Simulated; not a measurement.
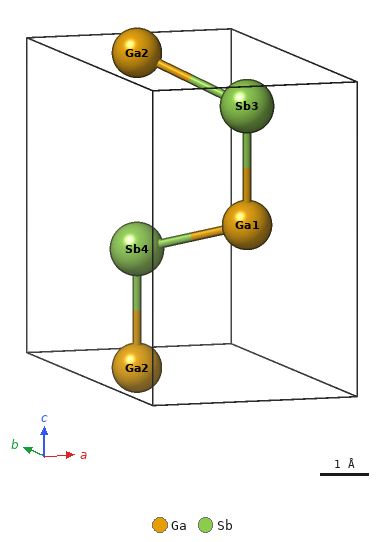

Fig. 1: The input geometry of run A (ball-and-stick view of the cell of the calculation, seen at an oblique angle; atoms are numbered from 1 in the order of the input). Near neighbours in the crystal (not all of them lie inside the picture): Ga has 4 Sb at 2.67 Å; Sb has 4 Ga at 2.67 Å.

**GaSb: a changed input and its effect**

System: GaSb (4 atoms in the cell).
Method of run A: DFT, PBE, plane waves, PAW, no spin polarisation.

The structure derives from a Materials Project entry. Text and figures count atoms from 1; the logs count them from 0 in places.

**The input, run A**
```yaml
crystal:
  lattice:
    - [4.3798021256, 0.0, 0.0]
    - [-2.1899010628, 3.7930199043, 0.0]
    - [0.0, 0.0, 7.0718798485]
  atoms:
    - { symbol: Ga, position: [0.6666666667, 0.3333333333, 0.4989365899] }
    - { symbol: Ga, position: [0.3333333333, 0.6666666667, -0.0010634101] }
    - { symbol: Sb, position: [0.6666666667, 0.3333333333, 0.8759634101] }
    - { symbol: Sb, position: [0.3333333333, 0.6666666667, 0.3759634101] }
basis:
  ecutwfc: 420
kpoints:
  mp_grid: { grid: [12, 12, 8] }
hamiltonian:
  xc: pbe
scf:
  occupations: { method: gaussian, width: 0.1 }
  n_extra_bands: 16
output:
  forces: true
  eigenvalues: true
  stress: true
```

Command:
```bash
dft run input.yaml --threads 1 --pin off --max-ram 2560MiB --backend cpu --events-out ev --progress --plain --runs-dir out
```

Hardware: 1 thread of Arm Neoverse V2, 240 GiB of memory available, shared host.

**Output, shortened to warnings, some set-up lines, iterations and results (run A)**
```
Basis set: ecut = 420 eV, 2321 PW (Γ), exchange–correlation on 60×60×96 points (8 copies of the dense FFT grid, shifted against one another)
Symmetry: 12 space group operations
k-points: 95 of 1152 (time reversal used)
Initial density: superposition of atomic densities (neutral atoms: chi_scale 0, normalization atom), corrected by the library's trained network
[...]
SCF iter   1: F=—  HF=-20535.614900 eV  |F-HF|=—  |Δ(HF+E_count)|=         —  Δρ=1.30e-3  dr2=2.08e-3  ethr=1.77e-3  ⟨swp⟩=7.3  Hψ=20028  notcnv=0  defer=387
SCF iter   2: F=—  HF=-20535.612801 eV  |F-HF|=—  |Δ(HF+E_count)|=   2.10e-3  Δρ=9.24e-4  dr2=1.41e-3  ethr=3.71e-6  ⟨swp⟩=2.0  Hψ=7572  notcnv=0  defer=412
SCF iter   3: F=—  HF=-20535.612613 eV  |F-HF|=—  |Δ(HF+E_count)|=   1.88e-4  Δρ=5.56e-4  dr2=7.36e-4  ethr=2.52e-6  ⟨swp⟩=2.0  Hψ=4206  notcnv=0  defer=412
SCF iter   4: F=—  HF=-20535.612657 eV  |F-HF|=—  |Δ(HF+E_count)|=   4.36e-5  Δρ=2.61e-4  dr2=1.30e-4  ethr=1.31e-6  ⟨swp⟩=2.0  Hψ=4037  notcnv=0  defer=412
SCF iter   5: F=—  HF=-20535.612712 eV  |F-HF|=—  |Δ(HF+E_count)|=   5.52e-5  Δρ=1.95e-4  dr2=3.05e-5  ethr=2.32e-7  ⟨swp⟩=2.0  Hψ=4073  notcnv=0  defer=412
SCF iter   6: F=—  HF=-20535.612701 eV  |F-HF|=—  |Δ(HF+E_count)|=   1.12e-5  Δρ=3.66e-5  dr2=3.00e-6  ethr=5.45e-8  ⟨swp⟩=2.2  Hψ=5535  notcnv=0  defer=412
SCF iter   7: F=—  HF=-20535.612703 eV  |F-HF|=—  |Δ(HF+E_count)|=   1.98e-6  Δρ=2.75e-5  dr2=5.25e-7  ethr=5.35e-9  ⟨swp⟩=2.5  Hψ=5818  notcnv=0  defer=412
SCF iter   8: F=-20535.612703 eV  HF=-20535.612703 eV  |F-HF|=1.61e-8  |Δ(HF+E_count)|=   1.47e-8  Δρ=8.27e-6  dr2=5.93e-8  ethr=1.79e-10  ⟨swp⟩=11.1  Hψ=25024  notcnv=0
SCF 1 converged in 8 iterations: F = -20535.612703 eV  dr2 = 5.93e-8
SCF converged after 8 iterations
Free energy (F): -20535.612703 eV
Harris-Foulkes:  -20535.612703 eV  (|F-HF|=1.61e-8)
Internal energy: -20535.612075 eV  (E = F + TS)
E sigma→0 (E₀):  -20535.612389 eV
Entropy (-TS):   -0.000628 eV (-0.157 meV/atom)
Fermi energy:    7.427390 eV
--- Per-component energies (eV) ---
  E_band       = -537.398895
  E_kinetic    = 645.042103
  E_local      = -7911.995180  (includes V_loc(G=0)·N_el)
  E_nonlocal   = 1574.269407
  E_hartree    = 3638.205596
  E_xc         = -414.171954
  E_vxc        = -307.288382  (∫ρ·V_xc dr)
  E_paw        = -13129.630616  (= ΣΔE_a)
  E_vpaw       = -1813.862688  (= ΣTr[D̂ρ^β])
  E_aug_tail   = -0.000254  (compensation charges beyond the density's cutoff)
  E_ewald      = -4937.331177
  E_smearing   = -0.000628  (= −TS)
  E_closure    = 0.000000  (closes the sum)
  Σ components = -20535.612703   (vs F -20535.612703, Δ=0.00e0)
--- Forces (eV/Å), atoms counted from 1 ---
  atom   1  Ga     0.00000000     0.00000000    -0.00067185
  atom   2  Ga     0.00000000    -0.00000000    -0.00067185
  atom   3  Sb     0.00000000     0.00000000     0.00067417
  atom   4  Sb     0.00000000    -0.00000000     0.00067417
  max |Σ_I F_I| component: 4.63e-6 eV/Å
--- Stress (GPa, compression-positive) ---
        0.384795      -0.000000       0.000000
        0.000000       0.384795       0.000000
        0.000000      -0.000000       2.137988
  P = ⅓ Tr σ = 0.9692 GPa (9.692 kbar)
```

For run B the input was changed thus:
```diff
-    - [0.0, 0.0, 7.0718798485]
+    - [0.0, 0.0, 7.216203927]
-    - { symbol: Ga, position: [0.6666666667, 0.3333333333, 0.4989365899] }
-    - { symbol: Ga, position: [0.3333333333, 0.6666666667, -0.0010634101] }
-    - { symbol: Sb, position: [0.6666666667, 0.3333333333, 0.8759634101] }
-    - { symbol: Sb, position: [0.3333333333, 0.6666666667, 0.3759634101] }
+    - { symbol: Ga, position: [0.6666666667, 0.3333333333, 0.5003538059] }
+    - { symbol: Ga, position: [0.3333333333, 0.6666666667, 0.0003538059] }
+    - { symbol: Sb, position: [0.6666666667, 0.3333333333, 0.8745461941] }
+    - { symbol: Sb, position: [0.3333333333, 0.6666666667, 0.3745461941] }
-  n_extra_bands: 16
```

Predict how the results change.

With the same functional and potentials, run B lies 4.0 meV per atom lower. The pressure goes from 0.97 to −0.01 GPa. The volume per atom goes from 29.37 to 29.97 Å³. The number of SCF iterations is the same. The plane waves at Γ go from 2321 to 2335.

**Output, shortened to warnings, some set-up lines, iterations and results (run B)**
```
Basis set: ecut = 420 eV, 2335 PW (Γ), exchange–correlation on 60×60×100 points (8 copies of the dense FFT grid, shifted against one another)
Symmetry: 12 space group operations
k-points: 95 of 1152 (time reversal used)
Initial density: superposition of atomic densities (neutral atoms: chi_scale 0, normalization atom), corrected by the library's trained network
[...]
SCF iter   1: F=—  HF=-20535.631252 eV  |F-HF|=—  |Δ(HF+E_count)|=         —  Δρ=1.15e-3  dr2=2.27e-3  ethr=1.77e-3  ⟨swp⟩=6.2  Hψ=13303  notcnv=0
SCF iter   2: F=—  HF=-20535.628527 eV  |F-HF|=—  |Δ(HF+E_count)|=   2.73e-3  Δρ=8.17e-4  dr2=1.42e-3  ethr=4.05e-6  ⟨swp⟩=2.1  Hψ=6583  notcnv=0
SCF iter   3: F=—  HF=-20535.628505 eV  |F-HF|=—  |Δ(HF+E_count)|=   2.20e-5  Δρ=4.60e-4  dr2=5.30e-4  ethr=2.54e-6  ⟨swp⟩=2.0  Hψ=4476  notcnv=0
SCF iter   4: F=—  HF=-20535.628644 eV  |F-HF|=—  |Δ(HF+E_count)|=   1.39e-4  Δρ=3.01e-4  dr2=8.84e-5  ethr=9.46e-7  ⟨swp⟩=2.4  Hψ=5560  notcnv=0
SCF iter   5: F=—  HF=-20535.628621 eV  |F-HF|=—  |Δ(HF+E_count)|=   2.36e-5  Δρ=1.44e-4  dr2=2.02e-5  ethr=1.58e-7  ⟨swp⟩=2.0  Hψ=5763  notcnv=0
SCF iter   6: F=—  HF=-20535.628626 eV  |F-HF|=—  |Δ(HF+E_count)|=   5.44e-6  Δρ=3.59e-5  dr2=2.35e-6  ethr=3.60e-8  ⟨swp⟩=2.0  Hψ=4785  notcnv=0
SCF iter   7: F=—  HF=-20535.628627 eV  |F-HF|=—  |Δ(HF+E_count)|=   1.33e-6  Δρ=1.23e-5  dr2=1.16e-7  ethr=4.19e-9  ⟨swp⟩=2.0  Hψ=5765  notcnv=0
SCF iter   8: F=-20535.628628 eV  HF=-20535.628628 eV  |F-HF|=3.46e-9  |Δ(HF+E_count)|=   1.00e-7  Δρ=4.25e-6  dr2=2.04e-8  ethr=1.79e-10  ⟨swp⟩=8.6  Hψ=12692  notcnv=0
SCF 1 converged in 8 iterations: F = -20535.628628 eV  dr2 = 2.04e-8
SCF converged after 8 iterations
Free energy (F): -20535.628628 eV
Harris-Foulkes:  -20535.628628 eV  (|F-HF|=3.46e-9)
Internal energy: -20535.628273 eV  (E = F + TS)
E sigma→0 (E₀):  -20535.628450 eV
Entropy (-TS):   -0.000354 eV (-0.089 meV/atom)
Fermi energy:    7.239889 eV
--- Per-component energies (eV) ---
  E_band       = -549.371165
  E_kinetic    = 644.036172
  E_local      = -7963.181093  (includes V_loc(G=0)·N_el)
  E_nonlocal   = 1574.146999
  E_hartree    = 3658.030861
  E_xc         = -413.662215
  E_vxc        = -306.586779  (∫ρ·V_xc dr)
  E_paw        = -13129.612148  (= ΣΔE_a)
  E_vpaw       = -1813.860445  (= ΣTr[D̂ρ^β])
  E_aug_tail   = -0.000243  (compensation charges beyond the density's cutoff)
  E_ewald      = -4905.386605
  E_smearing   = -0.000354  (= −TS)
  E_closure    = 0.000000  (closes the sum)
  Σ components = -20535.628628   (vs F -20535.628628, Δ=0.00e0)
--- Forces (eV/Å), atoms counted from 1 ---
  atom   1  Ga    -0.00000000     0.00000000    -0.00045381
  atom   2  Ga    -0.00000000    -0.00000000    -0.00045381
  atom   3  Sb     0.00000000     0.00000000     0.00045572
  atom   4  Sb     0.00000000    -0.00000000     0.00045572
  max |Σ_I F_I| component: 3.82e-6 eV/Å
--- Stress (GPa, compression-positive) ---
       -0.021734       0.000000       0.000000
        0.000000      -0.021734       0.000000
        0.000000       0.000000       0.023534
  P = ⅓ Tr σ = -0.0066 GPa (-0.066 kbar)
```

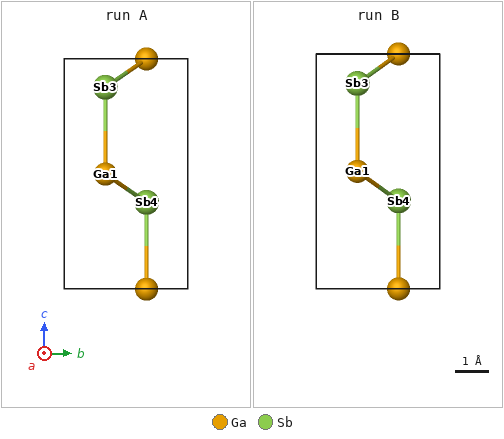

Fig. 2: The two input geometries at one scale (ball-and-stick view of the cell of the calculation, along the a axis). The largest moves relative to the cell, 0.010 Å, are those of Ga and Sb atoms. Largest moves by element: Ga 0.010 Å, Sb 0.010 Å. (The mean shift of all atoms is removed.) The drawn cell changes as follows: a = b stay at 4.380 Å, c 7.072 → 7.216 Å (+2.0 %); the volume changes by +2.0 %. Among the contacts that change: Ga–Sb 2.666 → 2.700 Å.

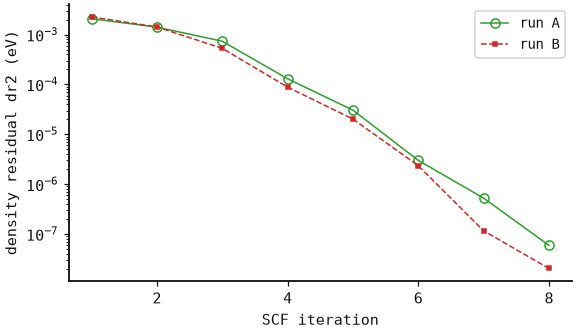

Fig. 3: Convergence of the two runs: density residual dr2 against the SCF iteration. Run A takes 8 iterations in all, and run B takes 8.

**The two runs side by side**

| quantity | run A | run B |
| --- | --- | --- |
| outcome | converged | converged |
| free energy per atom (eV) | −5133.9032 | −5133.9072 |
| gap on the mesh (eV) | 0.00 | 0.00 |
| pressure (GPa) | 0.97 | −0.01 |
| volume per atom (Å³) | 29.37 | 29.97 |
| largest force (eV/Å) | 0.001 | 0.000 |
| SCF iterations | 8 | 8 |
| irreducible k-points | 95 | 95 |
| plane waves at Γ | 2321 | 2335 |
| wall time (shared host) | 49 s | 40 s |
